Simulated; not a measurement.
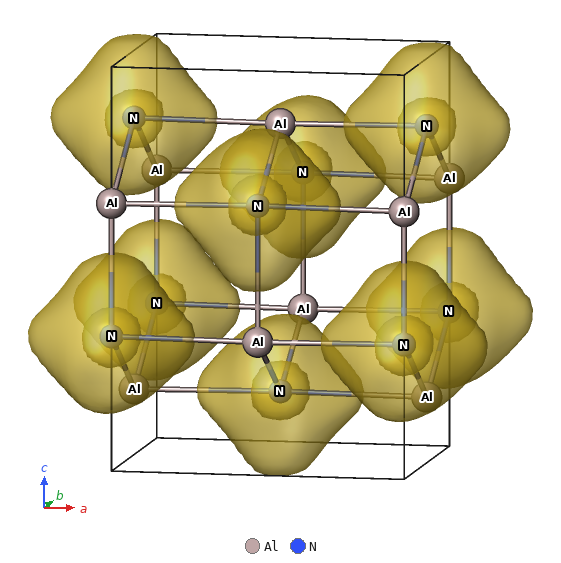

Figure 1: AlN. Isosurface of the ELF at 0.65 (yellow), seen slightly off an axis. Only the valence region is drawn (cores and ρ < 0.01 e/Å³ removed). Sticks mark near contacts.

Space group Amm2; a structure from a database of computed crystals, not necessarily the ambient phase; changed on purpose from its base cell (all Al atoms moved +0.025 Å, as atom 1 towards its neighbour atom 4 (N) at 1.912 A); not relaxed (largest force 0.4 eV/Å); computed pressure about −3 GPa in this cell.

These are results of DFT PBEsol, scalar-relativistic, plane waves, PAW, not measurements.

Where are the electrons localised?

The ELF exceeds this value in four regions on N in which the atom's valence shell and bonds are merged, counted in one cell of 8 atoms. Any copies at cell faces, edges or corners count once.

Values along some short contacts:
Al–N (1.89 Å): the ELF peaks at about 0.90 in the valence shell of N, 0.8 Å from its nucleus, and is about 0.85 at the midpoint. Al–N (1.94 Å): the ELF peaks at about 0.85 in the valence shell of N, 0.8 Å from its nucleus, and is about 0.85 at the midpoint.

Does the calculation give a band gap?

It is gapped, with a Kohn–Sham gap of 3.2 eV on the k-point mesh (the band edges may lie off the mesh, which would make the gap smaller).

Time and hardware: the PBEsol single point behind this (4 atoms in its input) took 10 s on one thread of Arm Neoverse V2, with a peak memory of 0.37 GiB. Command: `dft run input.yaml --threads 1 --pin off --max-ram 2560MiB --backend cpu --events-out ev --progress --plain --runs-dir out`. The host was shared, and the program was a development build.
